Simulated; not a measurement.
## A series of single points on Al2Cu

System: Al2Cu (C2/m, 3 atoms in the cell).
Method: DFT PBEsol, scalar-relativistic, plane waves, PAW, no spin polarisation.

The 8 runs differ only in the geometry, by a shift of atoms along one path in a fixed cell. The shift s is measured from run 5: Al1 moves along the Cartesian direction (1.00, 0.00, 0.00), and Al2 with it in fixed proportion. The structure derives from a Materials Project entry.

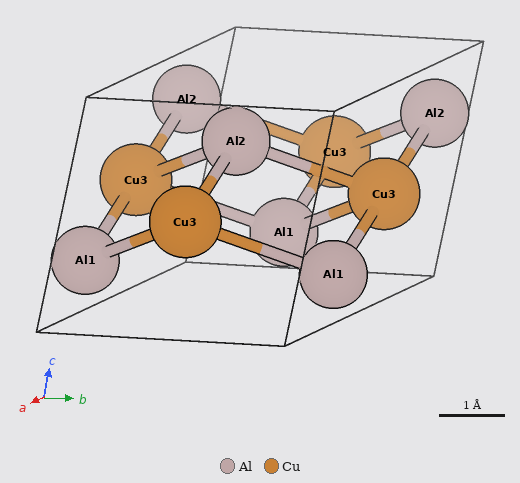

Figure 1. The structure of run 5 (ball-and-stick view of the cell 2 times as large as that of the calculation, set on its symmetry axes, seen slightly off an axis; atoms are numbered from 1 in the order of the input). An atom can appear more than once, as a periodic image.

## Input of run 5
```yaml
crystal:
  lattice:
    - [-2.0246315468, 2.0246315468, 2.8630136658]
    - [2.0246315468, -2.0246315468, 2.8630136658]
    - [2.0246315468, 2.0246315468, -2.8630136658]
  atoms:
    - { symbol: Al, position: [0.75, 0.2685218886, 0.5185218886] }
    - { symbol: Al, position: [0.25, 0.7314781114, 0.4814781114] }
    - { symbol: Cu, position: [0.5, 0.5, 0.0] }
basis:
  ecutwfc: 420
kpoints:
  mp_grid: { grid: [16, 16, 16] }
hamiltonian:
  xc: pbesol
scf:
  occupations: { method: gaussian, width: 0.15 }
output:
  forces: true
  stress: true
  eigenvalues: true
```

Command:
```bash
dft run input.yaml --threads 2 --pin off --max-ram 5120MiB --backend cpu --events-out ev --progress --plain --runs-dir out
```

Run 4 differs from it as follows:
```diff
-    - { symbol: Al, position: [0.75, 0.2685218886, 0.5185218886] }
-    - { symbol: Al, position: [0.25, 0.7314781114, 0.4814781114] }
+    - { symbol: Al, position: [0.75, 0.2623479257, 0.5123479257] }
+    - { symbol: Al, position: [0.25, 0.7376520743, 0.4876520743] }
```

## Results, with one run withheld

| run | shift s of Al1 (Å) | free energy per atom, from the lowest run given (meV) | pressure (GPa) | force along the path (eV/Å) |
| --- | --- | --- | --- | --- |
| 1 | −0.2750 | 111.90 | 3.55 | 3.524 |
| 2 | −0.1750 | 26.06 | 0.90 | 1.675 |
| 3 | −0.0500 | 0.00 | 0.08 | −0.417 |
| 4 | −0.0250 | ? | ? | ? |
| 5 | 0.0000 | 13.88 | 0.51 | −1.250 |
| 6 | 0.0500 | 41.83 | 1.39 | −2.111 |
| 7 | 0.0750 | 61.29 | 2.00 | −2.563 |
| 8 | 0.1000 | 84.59 | 2.72 | −3.033 |

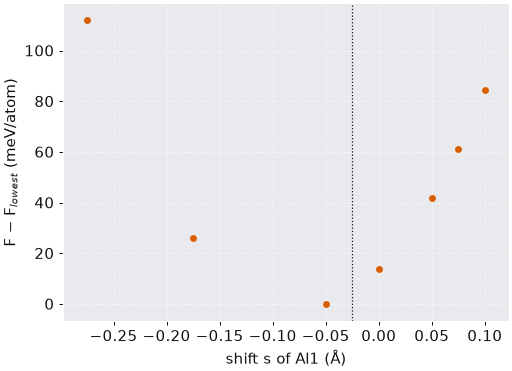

Figure 2. Free energy per atom of the runs given; the dotted line marks run 4.

What should run 4 give?

A cubic polynomial in the coordinate, fitted to the 7 runs given, misses them by at most 0.31 meV per atom. With x = s + 0.0393, it reads F = 1.5341 + 202.9 x + 2823.9 x² − 96.157 x³ (meV per atom). At run 4 it gives 5.01 meV per atom, and the run itself gives 5.20. The slope of the fit gives a force −dF/ds of −0.851 eV/Å along the path (summed over the atoms that move), and the printed forces give −0.833 eV/Å. The fit has its minimum at s = −0.0752 Å.

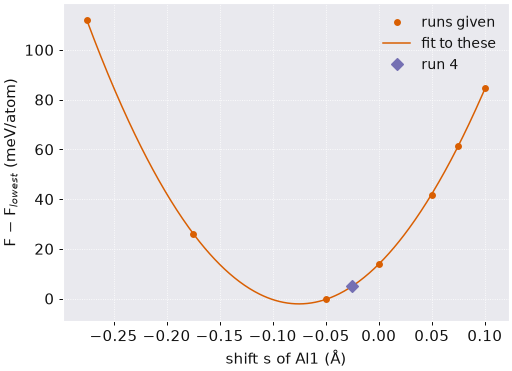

Figure 3. The fit and the withheld run.

## Output, shortened to warnings, some set-up lines, iterations and results (run 4)
```
Basis set: ecut = 420 eV, 941 PW (Γ), exchange–correlation on 60×60×60 points (8 copies of the dense FFT grid, shifted against one another)
Symmetry: 4 space group operations
k-points: 1098 of 4096
Initial density: superposition of atomic densities (neutral atoms: chi_scale 0, normalization atom), corrected by the library's trained network
[...]
SCF iter   1: F=—  HF=-7638.403135 eV  |F-HF|=—  |Δ(HF+E_count)|=         —  Δρ=8.41e-3  dr2=1.83e-2  ethr=1.77e-3  ⟨swp⟩=5.1  Hψ=93021  notcnv=0
SCF iter   2: F=—  HF=-7638.399804 eV  |F-HF|=—  |Δ(HF+E_count)|=   3.33e-3  Δρ=1.22e-3  dr2=7.78e-4  ethr=7.31e-5  ⟨swp⟩=2.1  Hψ=34929  notcnv=0
SCF iter   3: F=—  HF=-7638.399718 eV  |F-HF|=—  |Δ(HF+E_count)|=   8.65e-5  Δρ=1.05e-3  dr2=5.24e-4  ethr=3.11e-6  ⟨swp⟩=2.1  Hψ=24831  notcnv=0
SCF iter   4: F=—  HF=-7638.399763 eV  |F-HF|=—  |Δ(HF+E_count)|=   4.58e-5  Δρ=3.67e-4  dr2=9.44e-5  ethr=2.10e-6  ⟨swp⟩=1.0  Hψ=18416  notcnv=0
SCF iter   5: F=—  HF=-7638.399761 eV  |F-HF|=—  |Δ(HF+E_count)|=   2.21e-6  Δρ=7.06e-5  dr2=3.74e-6  ethr=3.78e-7  ⟨swp⟩=1.1  Hψ=18803  notcnv=0
SCF iter   6: F=—  HF=-7638.399761 eV  |F-HF|=—  |Δ(HF+E_count)|=   2.53e-7  Δρ=3.09e-5  dr2=5.58e-7  ethr=1.49e-8  ⟨swp⟩=2.3  Hψ=27641  notcnv=0
SCF iter   7: F=-7638.399761 eV  HF=-7638.399761 eV  |F-HF|=2.36e-8  |Δ(HF+E_count)|=   1.40e-7  Δρ=4.37e-6  dr2=1.12e-8  ethr=4.00e-10  ⟨swp⟩=4.7  Hψ=64546  notcnv=0
SCF 1 converged in 7 iterations: F = -7638.399761 eV  dr2 = 1.12e-8
SCF converged after 7 iterations
Free energy (F): -7638.399761 eV
Harris-Foulkes:  -7638.399761 eV  (|F-HF|=2.36e-8)
Internal energy: -7638.390147 eV  (E = F + TS)
E sigma→0 (E₀):  -7638.394954 eV
Entropy (-TS):   -0.009614 eV (-3.205 meV/atom)
Fermi energy:    9.359386 eV
--- Per-component energies (eV) ---
  E_band       = -491.142108
  E_kinetic    = 346.958579
  E_local      = -5881.976902  (includes V_loc(G=0)·N_el)
  E_nonlocal   = 403.739008
  E_hartree    = 2630.022059
  E_xc         = -169.350460
  E_vxc        = -175.765717  (∫ρ·V_xc dr)
  E_paw        = -2528.931196  (= ΣΔE_a)
  E_vpaw       = -444.149427  (= ΣTr[D̂ρ^β])
  E_aug_tail   = 0.000228  (compensation charges beyond the density's cutoff)
  E_ewald      = -2439.095944
  E_core_change = 0.244480  (= ΣΔE_core)
  E_smearing   = -0.009614  (= −TS)
  E_closure    = -0.000000  (closes the sum)
  Σ components = -7638.399761   (vs F -7638.399761, Δ=0.00e0)
--- Forces (eV/Å), atoms counted from 1 ---
  atom   1  Al    -0.41630793     0.00000000     0.02200972
  atom   2  Al     0.41630793     0.00000000    -0.02200972
  atom   3  Cu     0.00000000     0.00000000     0.00000000
  max |Σ_I F_I| component: 3.47e-18 eV/Å
--- Stress (GPa, compression-positive) ---
        0.364256       0.000000      -1.730249
        0.000000       0.275991       0.000000
       -1.730249       0.000000       0.082360
  P = ⅓ Tr σ = 0.2409 GPa (2.409 kbar)
```

Time and hardware: 8 timed runs behind this (PBEsol single point; inputs of 3 atoms) needed 17 to 18 s of wall time each (median 18 s), on 2 threads of Arm Neoverse V2. The hosts were shared, and the program was a development build.
